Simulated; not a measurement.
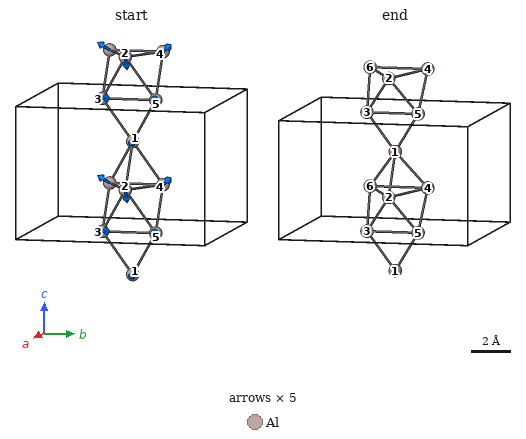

The structure of a wire of composition Al before (left) and after (right) a relaxation, at one scale. The blue arrows give the displacements (the part carried along by the change of the cell is left out), magnified 5 times.

A ball-and-stick model of the cell of the calculation, with the vacuum cut short, seen slightly off an axis.

Case: wire along [1 1 1], 6 atoms a period.

The calculation used DFT PBE, scalar-relativistic, plane waves, PAW.

Input file:
```yaml
crystal:
  lattice:
    - [11.5, 0.0, 0.0]
    - [0.0, 12.2, 0.0]
    - [0.0, 0.0, 7.0000085784]
  atoms:
    - { symbol: Al, position: [0.4641322208, 0.5, 0.6666666667] }
    - { symbol: Al, position: [0.6076033377, 0.5, 0.3333333333] }
    - { symbol: Al, position: [0.5358677792, 0.3828794453, 1.0] }
    - { symbol: Al, position: [0.3923966623, 0.6171205547, 0.3333333333] }
    - { symbol: Al, position: [0.5358677792, 0.6171205547, 1.0] }
    - { symbol: Al, position: [0.3923966623, 0.3828794453, 0.3333333333] }
basis:
  ecutwfc: 420
kpoints:
  mp_grid: { grid: [1, 1, 8] }
hamiltonian:
  xc: pbe
scf:
  occupations: { method: gaussian, width: 0.05 }
output:
  forces: true
  stress: true
  eigenvalues: true
  populations: true
  write_density: true
  write_potential: true
  elf: true
  volumetric_format: npy
relax:
  adjacent_minimum: "off"
  f_tol: 0.02
  max_steps: 45
  cell: { fix: [a, b, alpha, beta, gamma], stress_tol: 0.03 }
```

Command:
```bash
dft run input.yaml --threads 4 --pin off --max-ram 11264MiB --backend cpu --events-out ev --progress --plain --runs-dir out
```

### What changed between the two?

The energy falls by 0.950 eV per cell of the calculation in 6 accepted moves (7 points after the start). The largest force component goes from 0.99 to 0.0094 eV/Å. At 1 point the geometry stayed and the basis and grid were re-selected for the new cell (energy shift of 1.4 meV per cell of the calculation at most each time). The largest moves relative to the structure's centre, 0.18 Å, are those of Al4 and Al6. Along the periodic axis the drawn cell goes c 7.000 → 6.257 Å (−10.6 %). Near-neighbour distances that change, for instance: Al2–Al3 2.858 → 2.520 Å, Al1–Al3 2.858 → 2.590 Å, Al3–Al6 2.858 → 2.618 Å, Al4–Al6 2.858 → 3.086 Å. Bond angles that change, for instance: Al4–Al1–Al6 60.0° → 71.8°, Al3–Al1–Al6 120.0° → 111.8°, Al4–Al2–Al6 60.0° → 67.6°. The run took 23 s on 4 threads of Arm Neoverse V2, on a shared host, peak memory 0.91 GiB.

Limits of the set-up: the k-point mesh may be coarse for a cell with partly filled bands.
